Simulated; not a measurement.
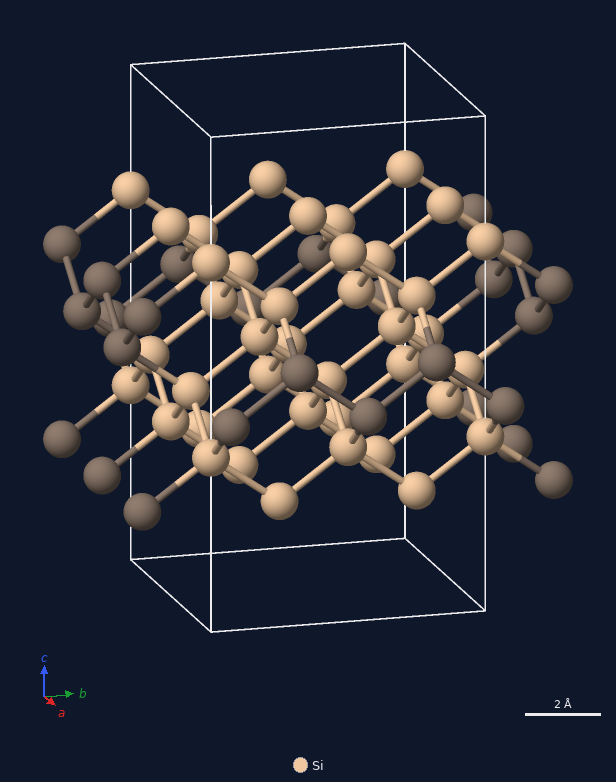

Figure 1. The structure as given in the input (ball-and-stick view of the 2 × 2 repeat of the cell, with the vacuum cut short, seen slightly off an axis; neighbours outside the cell are drawn fainter). An atom can appear more than once, as a periodic image. Near neighbours in the periodic cell (some may lie outside the picture): Si has 2 Si at 2.35 Å; Si has 4 Si at 2.35 Å.

## Si: geometry relaxation

The run: geometry relaxation of Si (slab, 6 atoms in the cell). Method and program: DFT PBEsol, scalar-relativistic, plane waves, PAW, no spin polarisation.

The structure derives from an entry of the Crystallography Open Database. The input holds or restrains some coordinates. It belongs to a series of runs on one base structure; here: clean slab, lower half held.

**Input file**
```yaml
crystal:
  lattice:
    - [3.8417168285, 0.0, 0.0]
    - [0.0, 3.8417168285, 0.0]
    - [0.0, 0.0, 23.7912600521]
  atoms:
    - { symbol: Si, position: [0.0, 0.5, 0.357274057] }
    - { symbol: Si, position: [0.0, 0.0, 0.4143644342] }
    - { symbol: Si, position: [0.5, 0.0, 0.4714548114] }
    - { symbol: Si, position: [0.5, 0.5, 0.5285451886] }
    - { symbol: Si, position: [0.0, 0.5, 0.5856355658] }
    - { symbol: Si, position: [0.0, 0.0, 0.642725943] }
basis:
  ecutwfc: 420
kpoints:
  mp_grid: { grid: [8, 8, 1] }
hamiltonian:
  xc: pbesol
scf:
  occupations: { method: gaussian, width: 0.05 }
output:
  forces: true
  eigenvalues: true
relax:
  adjacent_minimum: "off"
  f_tol: 0.03
  max_steps: 70
  constraints: [{ sites: [0, 1, 2] }]
efield:
  axis: 3
  dipole_correction: true
  ramp_width: 0.04
```

Launch command:
```bash
dft run input.yaml --threads 1 --pin off --max-ram 2560MiB --backend cpu --events-out ev --progress --plain --runs-dir out
```

**Log**
```
Engine: dft, x86_64-unknown-linux-gnu
Pseudopotentials: kind: paw
Pseudopotential: Si, paw, valence charge 4, recommended cutoff 420 eV (normal), Si.paw
Functional definition: PBEsol
  exchange = pbesol_x
  correlation = pbesol_c
Crystal: 6 atoms, lattice volume = 351.130 Å³
Basis set: ecut = 420 eV, 6871 PW (Γ), exchange–correlation on 54×54×320 points (8 copies of the dense FFT grid, shifted against one another)
Bands: 18, of which v1, the nominal top of the filled ones, is band 12 counted from 1 (11 counted from 0)
Symmetry: 4 space group operations
k-points: 25 of 64
Non-local potential: Si, projectors of the file, l = 0: 2, l = 1: 2, l = 2: 2
PAW form: soft (Blöchl's): semilocal exchange-correlation on the pseudo side does not see the compensation charge
PAW frozen core: Si, regenerated for the run's functional, and the local potential with it (the file was generated under x = pbe(κ = 0.804, μ = 0.2195149727645171), c = pbe(β = 0.06672455060314922))
PAW one-centre angular grid: Si, 110 points (default); XC on 64 Gauss nodes
Initial density: superposition of atomic densities (neutral atoms: chi_scale 0, normalization atom), corrected by the library's trained network
Initial wavefunctions: pseudopotential atomic-orbital guess
Functional: x = pbesol(κ = 0.804, μ = 0.12345679012345678), c = pbesol(β = 0.046)
SCF iter   1: F=—  HF=-3724.845780 eV  |F-HF|=—  |Δ(HF+E_count)|=         —  Δρ=2.35e-3  dr2=4.69e-2  ethr=1.77e-3  p=0.000 e·Å  D=2.30e-14 V/Å  ΔV_dip=-0.00 eV  dr2_dipole=2.78e-8  V_vac-E_F(+/−)=5.40/5.40 eV  ⟨swp⟩=9.8  Hψ=3607  notcnv=0
efield: sawtooth ramp at fractional position 0.9800 (placed from the atoms, in the widest stretch of the axis that holds none; the zero of the levels goes with the place), width 0.0400; the density the first Hamiltonian is built on has a dipole p = 0.000 e·Å; the dipole correction subtracts the counter field D = 2.30e-14 V/Å, which shifts the + side's vacuum level by -0.00 eV against the − side's; the planar-averaged density in the ramp window peaks in size at 6.0e-6 e/Å³
preconditioner: auto → LDOS  [metal: Δε(μ)=0.046 eV  Ē_g=6.922 eV  σ=0.050 eV  W_gap=0.45  n_scr=32 (ndim 8)  ℏωp=9.7 eV  f_vac=0.539  D(μ)=3.17/eV (n_scr^D=8)  β→1.0]
SCF iter   2: F=—  HF=-3724.837409 eV  |F-HF|=—  |Δ(HF+E_count)|=   8.37e-3  Δρ=6.50e-4  dr2=6.05e-3  ethr=1.96e-4  p=0.000 e·Å  D=2.05e-5 V/Å  ΔV_dip=-0.00 eV  dr2_dipole=1.02e-6  V_vac-E_F(+/−)=5.38/5.38 eV  ⟨swp⟩=3.0  Hψ=1054  notcnv=0  defer=36
SCF iter   3: F=—  HF=-3724.837249 eV  |F-HF|=—  |Δ(HF+E_count)|=   1.60e-4  Δρ=2.36e-4  dr2=7.36e-4  ethr=2.52e-5  p=0.000 e·Å  D=1.55e-6 V/Å  ΔV_dip=-0.00 eV  dr2_dipole=3.56e-7  V_vac-E_F(+/−)=5.36/5.36 eV  ⟨swp⟩=2.6  Hψ=682  notcnv=0  defer=36
SCF iter   4: F=—  HF=-3724.837177 eV  |F-HF|=—  |Δ(HF+E_count)|=   7.23e-5  Δρ=1.10e-4  dr2=1.29e-4  ethr=3.07e-6  p=0.000 e·Å  D=5.11e-6 V/Å  ΔV_dip=-0.00 eV  dr2_dipole=4.05e-7  V_vac-E_F(+/−)=5.35/5.35 eV  ⟨swp⟩=2.6  Hψ=698  notcnv=0  defer=36
iter 5 did not close the SCF: its close was put off for the readings that it lacked (scf_convergence_deferred on its scf_iter line)
SCF iter   5: F=-3724.837147 eV  HF=-3724.837147 eV  |F-HF|=1.13e-7  |Δ(HF+E_count)|=   2.93e-5  Δρ=1.92e-5  dr2=2.57e-6  ethr=5.38e-7  p=0.000 e·Å  D=5.65e-7 V/Å  ΔV_dip=-0.00 eV  dr2_dipole=1.79e-8  V_vac-E_F(+/−)=5.35/5.35 eV  ⟨swp⟩=2.6  Hψ=746  notcnv=0  defer=36
SCF iter   6: F=-3724.837148 eV  HF=-3724.837148 eV  |F-HF|=2.27e-8  |Δ(HF+E_count)|=   1.09e-6  Δρ=3.83e-6  dr2=2.13e-7  ethr=1.07e-8  p=0.000 e·Å  D=8.32e-7 V/Å  ΔV_dip=-0.00 eV  dr2_dipole=1.06e-8  V_vac-E_F(+/−)=5.35/5.35 eV  ⟨swp⟩=7.9  Hψ=2441  notcnv=0
SCF 1 converged in 6 iterations: F = -3724.837148 eV  dr2 = 2.13e-7
  greatest PAW one-centre occupation: 0.701 electrons in one spin orbital (limit 2), on the Si atom at site 5 (counted from 0), in its partial waves of l = 0
relax step   1: F+E_penalty+E_count = -3724.83714837 eV  Δ(F+E_penalty+E_count) = +0.000e0 eV  max|allowed force component| = 1.762e-1 eV/Å  Δτ_max = 0.0000 Å  (6 SCF iters, dr2 threshold 2.25e-5 eV, accepted)
Initial density: handed on by an earlier stage of this run
Initial wavefunctions: those handed on with the density
iter 1 solved again at ethr=1.09e-5 eV; its pass at ethr=3.10e-3 eV (dr2=2.62e-3 eV) is discarded
SCF iter   1: F=—  HF=-3724.839809 eV  |F-HF|=—  |Δ(HF+E_count)|=         —  Δρ=4.34e-4  dr2=2.60e-3  ethr=1.09e-5  p=0.000 e·Å  D=8.32e-7 V/Å  ΔV_dip=-0.00 eV  dr2_dipole=1.14e-3  V_vac-E_F(+/−)=5.34/5.34 eV  ⟨swp⟩=2.4  Hψ=1782  notcnv=0  defer=36
efield: sawtooth ramp at fractional position 0.9800 (handed on by an earlier solve), width 0.0400; the density the first Hamiltonian is built on has a dipole p = 0.000 e·Å; the dipole correction subtracts the counter field D = 8.32e-7 V/Å, which shifts the + side's vacuum level by -0.00 eV against the − side's; the planar-averaged density in the ramp window peaks in size at 7.1e-8 e/Å³
preconditioner: auto → LDOS  [metal: Δε(μ)=0.040 eV  Ē_g=6.934 eV  σ=0.050 eV  W_gap=0.40  n_scr=32 (ndim 8)  ℏωp=9.7 eV  f_vac=0.542  D(μ)=3.17/eV (n_scr^D=8)  β→1.0]
SCF iter   2: F=—  HF=-3724.839676 eV  |F-HF|=—  |Δ(HF+E_count)|=   1.33e-4  Δρ=1.03e-4  dr2=3.25e-4  ethr=1.08e-5  p=0.001 e·Å  D=5.62e-4 V/Å  ΔV_dip=-0.01 eV  dr2_dipole=9.22e-5  V_vac-E_F(+/−)=5.34/5.35 eV  ⟨swp⟩=1.4  Hψ=453  notcnv=0  defer=36
SCF iter   3: F=—  HF=-3724.839532 eV  |F-HF|=—  |Δ(HF+E_count)|=   1.44e-4  Δρ=4.49e-5  dr2=1.31e-4  ethr=1.35e-6  p=0.001 e·Å  D=5.60e-4 V/Å  ΔV_dip=-0.01 eV  dr2_dipole=6.53e-5  V_vac-E_F(+/−)=5.34/5.35 eV  ⟨swp⟩=2.2  Hψ=650  notcnv=0  defer=36
SCF iter   4: F=—  HF=-3724.839530 eV  |F-HF|=—  |Δ(HF+E_count)|=   1.84e-6  Δρ=2.49e-5  dr2=3.29e-5  ethr=5.45e-7  p=0.001 e·Å  D=6.52e-4 V/Å  ΔV_dip=-0.02 eV  dr2_dipole=1.60e-5  V_vac-E_F(+/−)=5.34/5.35 eV  ⟨swp⟩=1.0  Hψ=414  notcnv=0  defer=36
SCF iter   5: F=—  HF=-3724.839529 eV  |F-HF|=—  |Δ(HF+E_count)|=   8.86e-7  Δρ=6.69e-6  dr2=3.01e-6  ethr=1.37e-7  p=0.001 e·Å  D=7.20e-4 V/Å  ΔV_dip=-0.02 eV  dr2_dipole=1.59e-6  V_vac-E_F(+/−)=5.33/5.35 eV  ⟨swp⟩=1.0  Hψ=414  notcnv=0  defer=36
SCF iter   6: F=-3724.839529 eV  HF=-3724.839529 eV  |F-HF|=2.98e-9  |Δ(HF+E_count)|=   7.94e-8  Δρ=1.30e-6  dr2=1.58e-8  ethr=8.08e-9  p=0.001 e·Å  D=7.55e-4 V/Å  ΔV_dip=-0.02 eV  dr2_dipole=6.89e-9  V_vac-E_F(+/−)=5.33/5.35 eV  ⟨swp⟩=9.7  Hψ=2093  notcnv=0
SCF 2 converged in 6 iterations: F = -3724.839529 eV  dr2 = 1.58e-8
  greatest PAW one-centre occupation: 0.701 electrons in one spin orbital (limit 2), on the Si atom at site 0 (counted from 0), in its partial waves of l = 0
relax step   2: F+E_penalty+E_count = -3724.83952918 eV  Δ(F+E_penalty+E_count) = -2.381e-3 eV  max|allowed force component| = 6.221e-2 eV/Å  Δτ_max = 0.0283 Å  (6 SCF iters, dr2 threshold 1.94e-6 eV, accepted)
SCF iter   1: F=—  HF=-3724.839851 eV  |F-HF|=—  |Δ(HF+E_count)|=         —  Δρ=8.81e-5  dr2=9.10e-5  ethr=2.86e-6  p=0.001 e·Å  D=7.55e-4 V/Å  ΔV_dip=-0.02 eV  dr2_dipole=2.99e-5  V_vac-E_F(+/−)=5.33/5.35 eV  ⟨swp⟩=2.1  Hψ=1166  notcnv=0  defer=10
efield: sawtooth ramp at fractional position 0.9800 (handed on by an earlier solve), width 0.0400; the density the first Hamiltonian is built on has a dipole p = 0.001 e·Å; the dipole correction subtracts the counter field D = 7.55e-4 V/Å, which shifts the + side's vacuum level by -0.02 eV against the − side's; the planar-averaged density in the ramp window peaks in size at 2.4e-8 e/Å³
preconditioner: auto → LDOS  [metal: Δε(μ)=0.039 eV  Ē_g=6.936 eV  σ=0.050 eV  W_gap=0.38  n_scr=32 (ndim 8)  ℏωp=9.7 eV  f_vac=0.542  D(μ)=3.15/eV (n_scr^D=8)  β→1.0]
SCF iter   2: F=—  HF=-3724.839715 eV  |F-HF|=—  |Δ(HF+E_count)|=   1.36e-4  Δρ=2.65e-5  dr2=7.74e-6  ethr=3.79e-7  p=0.002 e·Å  D=9.15e-4 V/Å  ΔV_dip=-0.02 eV  dr2_dipole=1.96e-6  V_vac-E_F(+/−)=5.33/5.35 eV  ⟨swp⟩=2.2  Hψ=948  notcnv=0  defer=10
SCF iter   3: F=—  HF=-3724.839714 eV  |F-HF|=—  |Δ(HF+E_count)|=   2.19e-7  Δρ=1.44e-5  dr2=2.94e-6  ethr=3.22e-8  p=0.002 e·Å  D=9.46e-4 V/Å  ΔV_dip=-0.02 eV  dr2_dipole=3.48e-7  V_vac-E_F(+/−)=5.33/5.35 eV  ⟨swp⟩=2.0  Hψ=691  notcnv=0  defer=10
SCF iter   4: F=—  HF=-3724.839714 eV  |F-HF|=—  |Δ(HF+E_count)|=   3.73e-7  Δρ=2.33e-6  dr2=2.05e-7  ethr=1.23e-8  p=0.002 e·Å  D=9.54e-4 V/Å  ΔV_dip=-0.02 eV  dr2_dipole=9.58e-8  V_vac-E_F(+/−)=5.33/5.35 eV  ⟨swp⟩=2.5  Hψ=724  notcnv=0  defer=10
SCF iter   5: F=-3724.839714 eV  HF=-3724.839714 eV  |F-HF|=9.02e-9  |Δ(HF+E_count)|=   3.06e-8  Δρ=9.11e-7  dr2=1.91e-8  ethr=4.17e-10  p=0.002 e·Å  D=9.74e-4 V/Å  ΔV_dip=-0.02 eV  dr2_dipole=1.28e-9  V_vac-E_F(+/−)=5.33/5.35 eV  ⟨swp⟩=9.1  Hψ=2087  notcnv=0
SCF 3 converged in 5 iterations: F = -3724.839714 eV  dr2 = 1.91e-8
relax step   3: F+E_penalty+E_count = -3724.83971399 eV  Δ(F+E_penalty+E_count) = -1.848e-4 eV  max|allowed force component| = 3.475e-3 eV/Å  Δτ_max = 0.0039 Å  (5 SCF iters, accepted)
```

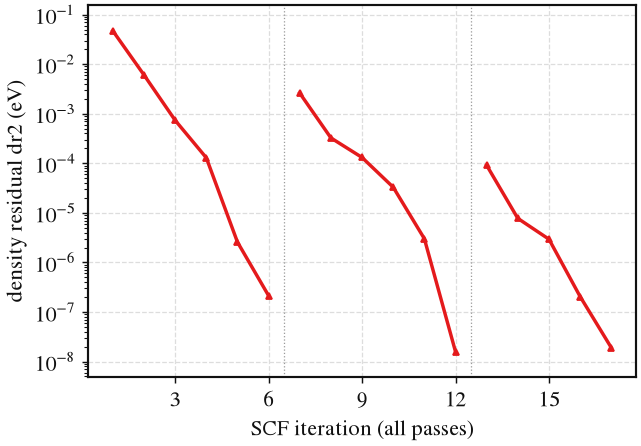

Figure 2. Convergence of the self-consistent field: density residual dr2 against the SCF iteration. The dotted lines part the SCF passes of the relaxation: geometry steps, rejected trials and re-solves on a re-selected basis. The passes take 6, 6 and 5 iterations.

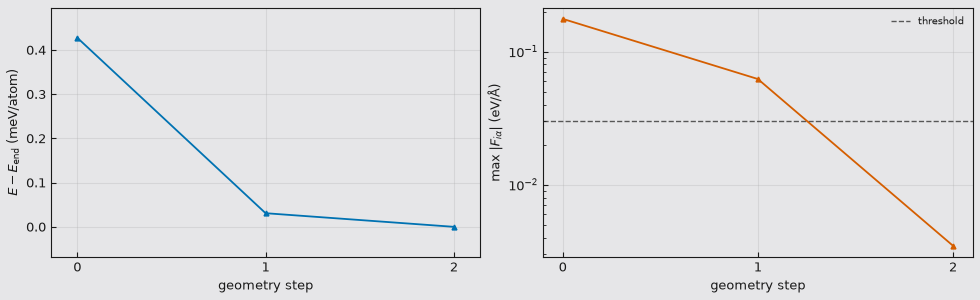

Figure 3. Progress of the restrained relaxation, step by step (the first geometry is step 0 here and step 1 in the log).

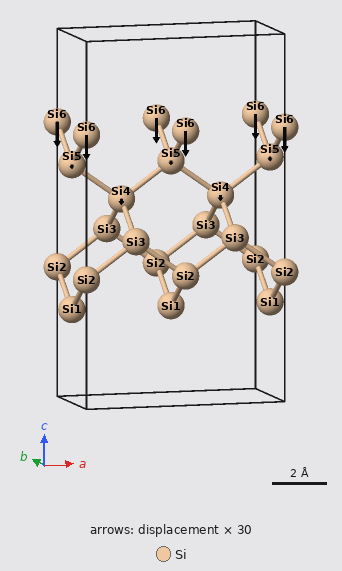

Figure 4. The starting structure with the displacements as black arrows, magnified 30 times (ball-and-stick view of the 2 × 1 repeat of the cell, with the vacuum cut short, seen slightly off an axis). Over 2 geometry steps the energy falls by 0.4 meV per atom. Largest force component left free by the constraints: 0.18 eV/Å at the start, 0.0035 eV/Å at the end. Si6 moves most: 0.032 Å. The cell stays as it was. Among the contacts that change: Si5–Si6 2.353 → 2.337 Å. (Atoms are counted from 1 in the order of the input.)

```
SCF converged after 5 iterations
Free energy (F): -3724.839714 eV
Harris-Foulkes:  -3724.839714 eV  (|F-HF|=9.02e-9)
Internal energy: -3724.835784 eV  (E = F + TS)
E sigma→0 (E₀):  -3724.837749 eV
Entropy (-TS):   -0.003930 eV (-0.655 meV/atom)
Fermi energy:    -1.460315 eV
Dipole field:    D = 0.000937 V/Å  (p = 0.001819 e·Å, saw-weighted, corrected)
Work function:   Φ+ = 5.3318 eV   Φ− = 5.3541 eV
Levels:          The Fermi level and band energies are counted from a zero that moves with the ramp; work functions are not
--- Per-component energies (eV) ---
  E_band       = -141.655810
  E_kinetic    = 232.409758
  E_local      = -6168.394794  (includes V_loc(G=0)·N_el)
  E_nonlocal   = 156.738584
  E_hartree    = 2962.353767
  E_xc         = -323.003327
  E_vxc        = -273.991311  (∫ρ·V_xc dr)
  E_paw        = -2991.934200  (= ΣΔE_a)
  E_vpaw       = -13.131808  (= ΣTr[D̂ρ^β])
  E_aug_tail   = 0.000038  (compensation charges beyond the density's cutoff)
  E_efield     = 0.000001  (sawtooth field / dipole correction)
  E_vefield    = 0.000174  (∫n·V_field dr)
  E_ewald      = 2406.805025
  E_core_change = 0.189364  (= ΣΔE_core)
  E_smearing   = -0.003930  (= −TS)
  E_closure    = -0.000000  (closes the sum)
  Σ components = -3724.839714   (vs F -3724.839714, Δ=0.00e0)
--- Forces (eV/Å), atoms counted from 1 ---
  atom   1  Si     0.00000000     0.00000000     0.16391852
  atom   2  Si     0.00000000     0.00000000    -0.15356733
  atom   3  Si     0.00000000     0.00000000    -0.00816629
  atom   4  Si     0.00000000     0.00000000    -0.00347520
  atom   5  Si     0.00000000     0.00000000     0.00091391
  atom   6  Si     0.00000000     0.00000000     0.00039768
  max |Σ_I F_I| component: 2.13e-5 eV/Å
--- Band table (eV; the first three rows and the last of 25) ---
  k-point 0: bands = ["-12.8319", "-11.6139", "-9.8102", "-7.4897", "-4.8562", "-3.7844", "-3.7381", "-2.8019", "-2.5840", "-2.2186", "-1.7250", "-1.0000", "-0.2714", "-0.2498", "0.2516", "0.8079", "1.1823", "1.3187"]
  k-point 1: bands = ["-12.6987", "-11.4923", "-9.6675", "-7.5935", "-5.1914", "-4.4342", "-3.6371", "-3.2506", "-3.0336", "-2.5202", "-1.7034", "-1.0876", "-0.0413", "0.3710", "0.6637", "1.2632", "1.3863", "1.6861"]
  k-point 2: bands = ["-12.3081", "-11.1578", "-9.2482", "-8.0739", "-6.2740", "-5.0348", "-4.5624", "-3.3492", "-3.2811", "-2.3762", "-1.8556", "-1.4986", "0.3362", "0.7030", "1.0896", "1.2127", "2.0167", "2.4500"]
  k-point 24: bands = ["-9.0438", "-9.0352", "-8.9304", "-8.8715", "-8.0310", "-7.9528", "-4.7010", "-4.6936", "-4.4662", "-4.4348", "-2.0702", "-2.0539", "-2.0503", "-2.0353", "1.0983", "1.1281", "1.2090", "1.2133"]
--- Relaxed structure (3 steps of the walk, 3 accepted, 0 SCFs on fresh bases) ---
  F+E_penalty+E_count = -3724.83971399 eV   max|allowed force component| = 3.475e-3 eV/Å
  atoms:
    - { symbol: Si, position: [0.0, 0.5, 0.3572740569999999] }
    - { symbol: Si, position: [0.0, 0.0, 0.4143644342] }
    - { symbol: Si, position: [0.5, 0.0, 0.47145481139999995] }
    - { symbol: Si, position: [0.5, 0.5, 0.5282109742563762] }
    - { symbol: Si, position: [0.0, 0.5, 0.5853949944004534] }
    - { symbol: Si, position: [0.0, 0.0, 0.6413714539732926] }
```

**Trajectory as extended XYZ (Å, eV, eV/Å), 3 frames, from step=1 to step=3**
```
6
Lattice="3.8417 0.0000 0.0000 0.0000 3.8417 0.0000 0.0000 0.0000 23.7913" Properties=species:S:1:pos:R:3:forces:R:3 step=1 energy=-3724.83715
Si    0.0000    1.9209    8.5000    0.0000   0.0000   0.1762
Si    0.0000    0.0000    9.8583    0.0000   0.0000  -0.1559
Si    1.9209    0.0000   11.2165    0.0000   0.0000   0.0401
Si    1.9209    1.9209   12.5748    0.0000   0.0000  -0.0401
Si    0.0000    1.9209   13.9330    0.0000   0.0000   0.1560
Si    0.0000    0.0000   15.2913    0.0000   0.0000  -0.1762
6
Lattice="3.8417 0.0000 0.0000 0.0000 3.8417 0.0000 0.0000 0.0000 23.7913" Properties=species:S:1:pos:R:3:forces:R:3 step=2 energy=-3724.83953
Si    0.0000    1.9209    8.5000    0.0000   0.0000   0.1669
Si    0.0000    0.0000    9.8583    0.0000   0.0000  -0.1542
Si    1.9209    0.0000   11.2165    0.0000   0.0000  -0.0035
Si    1.9209    1.9209   12.5683    0.0000   0.0000  -0.0321
Si    0.0000    1.9209   13.9247    0.0000   0.0000   0.0622
Si    0.0000    0.0000   15.2629    0.0000   0.0000  -0.0393
6
Lattice="3.8417 0.0000 0.0000 0.0000 3.8417 0.0000 0.0000 0.0000 23.7913" Properties=species:S:1:pos:R:3:forces:R:3 step=3 energy=-3724.83971
Si    0.0000    1.9209    8.5000    0.0000   0.0000   0.1639
Si    0.0000    0.0000    9.8583    0.0000   0.0000  -0.1536
Si    1.9209    0.0000   11.2165    0.0000   0.0000  -0.0082
Si    1.9209    1.9209   12.5668    0.0000   0.0000  -0.0035
Si    0.0000    1.9209   13.9273    0.0000   0.0000   0.0009
Si    0.0000    0.0000   15.2590    0.0000   0.0000   0.0004
```

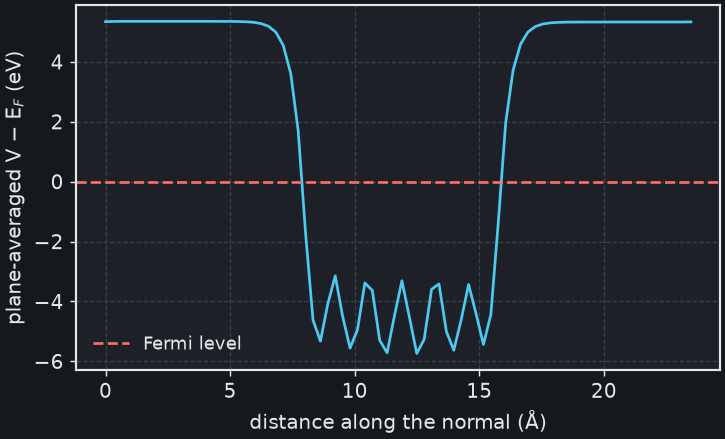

Figure 5. Plane average of the electrostatic potential energy of an electron across the cell, from the Fermi level. The vacuum level lies 5.33 eV above the Fermi level on the upper side and 5.35 eV on the lower.

**Results in brief**

| quantity | value |
| --- | --- |
| outcome | converged under the restraints of the input |
| electrons treated | 24 |
| free energy | −3724.8397 eV |
| work function, top face | 5.33 eV |
| work function, bottom face | 5.35 eV |
| Fermi energy | −1.460 eV |
| gap on the k-point mesh | none (metallic) |
| final volume | 351.13 Å³ |
| work function (upper face) | 5.33 eV |
| largest force (length of the vector) at the end, held atoms and coordinates included | 0.164 eV/Å |
| hardware | 1 thread of Intel Xeon @ 2.50GHz (Skylake/Cascade Lake), 189 GiB of memory available, shared host |
| wall time | 1.8 min |
| peak memory | 0.51 GiB |
